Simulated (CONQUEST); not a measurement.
## Energy of Cu along an even scaling of the cell

System: Cu (2 atoms in the cell).
Method: Kohn-Sham DFT of a periodic cell, PBE, PseudoDojo NC PBE, no spin polarisation (CONQUEST 1.3).

The 7 runs differ only in the geometry, by an even scaling of the cell at fixed fractional positions. The structure derives from a Materials Project entry.

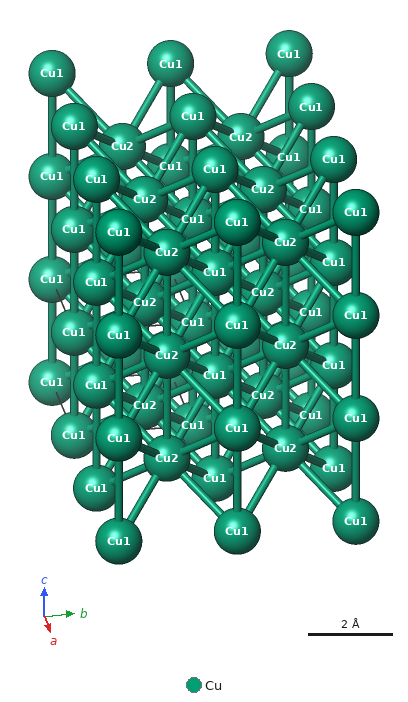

Figure 1. The structure of run 4 (ball-and-stick view of the cell of the calculation, set on other vectors, repeated 3 × 2 × 3, seen at an oblique angle; atoms are numbered from 1 in the order of the input).

**Input of run 4**
```
IO.Title Cu
IO.Coordinates coords.dat
IO.FractionalAtomicCoords T
IO.Iprint 2
IO.Iprint_init 1
General.NumberOfSpecies 1
General.PseudopotentialType hamann
AtomMove.TypeOfRun static
AtomMove.FullStress T
Grid.PointsAlongX 32
Grid.PointsAlongY 32
Grid.PointsAlongZ 32
DM.SolutionMethod diagon
Diag.MPMesh T
Diag.GammaCentred T
Diag.MPMeshX 10
Diag.MPMeshY 9
Diag.MPMeshZ 9
Diag.kT 0.00183747
minE.SCTolerance 1e-6
SC.MaxIters 100
IO.AtomChargeOutput T
%block ChemicalSpeciesLabel
1 63.550 Cu
%endblock
```

Command:
```bash
OMP_NUM_THREADS=1 Conquest
```

Lattice vectors (Å) and fractional positions of run 4:
```
   2.752163    0.000000    0.000000
   0.000000    2.885587    0.000000
   0.000000    0.000000    2.885587
Cu  0.000000  0.000000  0.000000
Cu  0.500000  0.500000  0.500000
```

Run 2 has the same physical settings and fractional positions; its lattice vectors (Å) are:
```
   2.714967    0.000000    0.000000
   0.000000    2.846587    0.000000
   0.000000    0.000000    2.846587
```

**Results, with one run withheld**

| run | volume per atom (Å³) | free energy per atom, from the lowest run given (meV) | pressure (GPa) |
| --- | --- | --- | --- |
| 1 | 10.771 | 69.99 | 19.72 |
| 2 | 11.000 | ? | ? |
| 3 | 11.229 | 26.58 | 10.84 |
| 4 | 11.458 | 13.06 | 7.58 |
| 5 | 11.687 | 4.34 | 4.70 |
| 6 | 11.916 | 0.73 | 1.54 |
| 7 | 12.146 | 0.00 | −0.64 |

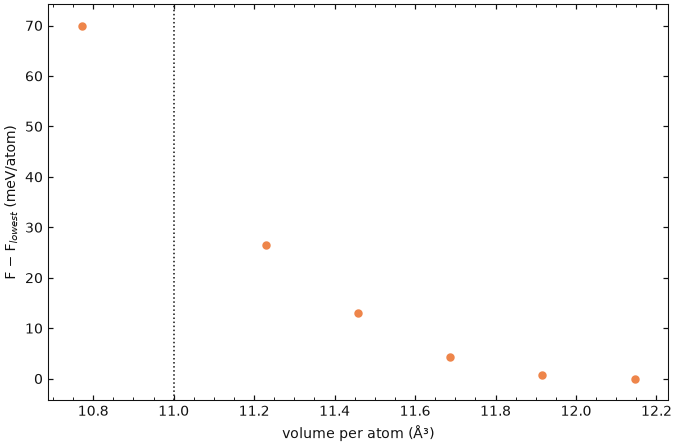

Figure 2. Free energy per atom of the runs given; the dotted line marks run 2.

Estimate the energy of run 2 from the others.

A cubic polynomial in V^(−2/3) (the Birch–Murnaghan form), fitted to the 6 runs given, misses them by at most 0.32 meV per atom. With x = V^(−2/3) − 0.19605 Å⁻², it reads F = 10.355 + 3679.1 x + 3.2376e+05 x² + 6.2567e+05 x³ (meV per atom). At run 2 it gives 45.22 meV per atom, and the run itself gives 45.33. The slope of the fit gives a pressure −dF/dV of 15.15 GPa there, and the run prints 15.02 GPa. The two needn't agree exactly: the fit is approximate, and the printed stress is taken on a finite basis. The fit has its minimum at 12.049 Å³ per atom, where V d²F/dV² gives 134 GPa. Cell shape and fractional positions are held, so this is the stiffness under even scaling; the relaxed bulk modulus wasn't computed.

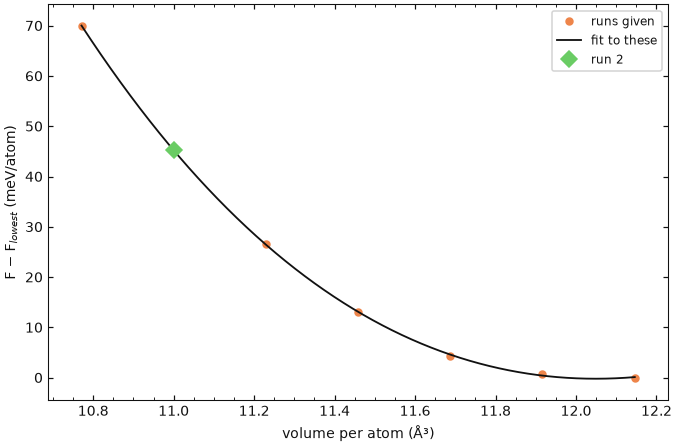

Figure 3. The fit and the withheld run.

**Some lines of the output (run 2)**
```
[...]
          DFT Total Energy                 :      -379.058368666977003 Ha
          Free Energy (E-TS)               :      -379.205892227337415 Ha
          DFT Total Energy                 :      -379.176440494865346 Ha
          Free Energy (E-TS)               :      -379.194532071835397 Ha
          DFT Total Energy                 :      -379.194173017049820 Ha
          Free Energy (E-TS)               :      -379.194454491791987 Ha
          DFT Total Energy                 :      -379.194199851900748 Ha
          Free Energy (E-TS)               :      -379.194440784361404 Ha
          DFT Total Energy                 :      -379.194226460913228 Ha
          Free Energy (E-TS)               :      -379.194440434178773 Ha
          DFT Total Energy                 :      -379.194226098165245 Ha
      | Free Energy as E-TS      =      -379.194440434178773 Ha
      |* DFT total energy        =      -379.194226098165245 Ha
    force: Average pressure:     15.01695240 GPa
```

Notes: With a small basis of atomic orbitals these values can differ much from converged plane-wave results.

Cost: 7 timed runs behind this (PBE equation of state) took 79 to 88 s of wall time each (median 82 s), on one thread of Intel Xeon Platinum 8559C (Emerald Rapids). The hosts were shared with other jobs.
